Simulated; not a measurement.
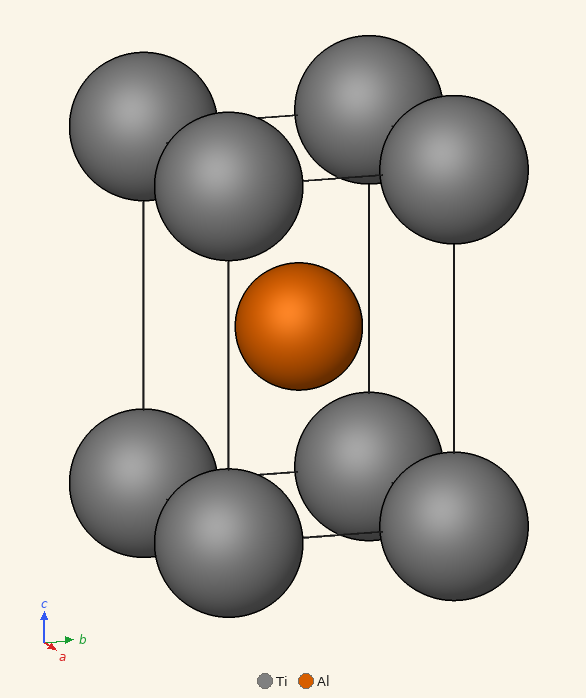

Crystal structure, spheres-only style, seen slightly off an axis. The wireframe shows the simulation cell.

Input for the calculation:
```yaml
crystal:
  lattice:
    - [3.0500975, 0.0, 0.0]
    - [0.0, 2.6245025, 0.0]
    - [0.0, 0.0, 4.0591]
  atoms:
    - { symbol: Ti, position: [0.0, 0.0, 0.0] }
    - { symbol: Al, position: [0.5, 0.5, 0.5] }
basis:
  ecutwfc: 420
kpoints:
  mp_grid: { grid: [16, 16, 12] }
hamiltonian:
  xc: pbe
scf:
  occupations: { method: gaussian, width: 0.15 }
output:
  forces: true
  stress: true
  eigenvalues: true
```

Setup: DFT PBE, scalar-relativistic, plane waves, PAW; an energy cutoff of 420 eV, 16×16×12 k-mesh, Gaussian smearing of 0.15 eV, no spin polarisation.

> Classify it as metallic or gapped, with the value.

No gap: in this calculation bands cross the Fermi level.

> Which way would the volume go on relaxing?

The computed pressure is 1.3 GPa (compressed: it would expand). The stress isn't hydrostatic: its largest component is 12.6 GPa in size.

The model was built from a structure as deposited in the Crystallography Open Database. The cell was then strained or its atoms displaced on purpose. The program was used for an electronic-structure calculation on it.

The PBE single point behind this (2 atoms in its input) took 7.1 s (wall time) on one thread (processor not recorded). The program was a development build.
